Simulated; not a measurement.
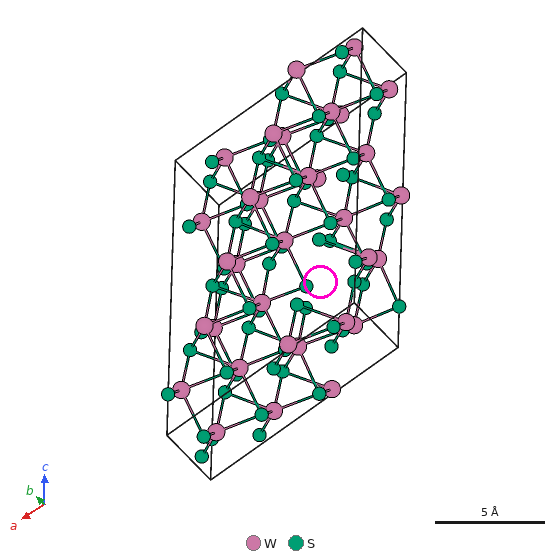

View from a general direction, drawn as a ball-and-stick model. Lines trace the edges of the supercell. The host is WS2, in a cell of 72 sites, and the cell is neutral. A ring marks the defect's site.

**Which defect is modelled here, and what are its neighbours?**

A tungsten vacancy. Around the empty site lie six S at about 2.5 Å.

Method used: DFT PBE, scalar-relativistic, plane waves, PAW. It ran with a kinetic-energy cutoff of 420 eV, k-mesh 1×1×1, Gaussian smearing of 0.01 eV, collinear spins.

**Is the defect spin-polarised?**

No net moment in this solution.

The atoms were relaxed in the host's cell with the program, DFT PBE, scalar-relativistic, plane waves, PAW.

Cost: the PBE relaxation behind this (71 atoms in its input) took 99 s of wall time on 4 threads of Arm Neoverse V1, with a peak memory of 3.4 GiB. The machine was shared, and the program was a development build.
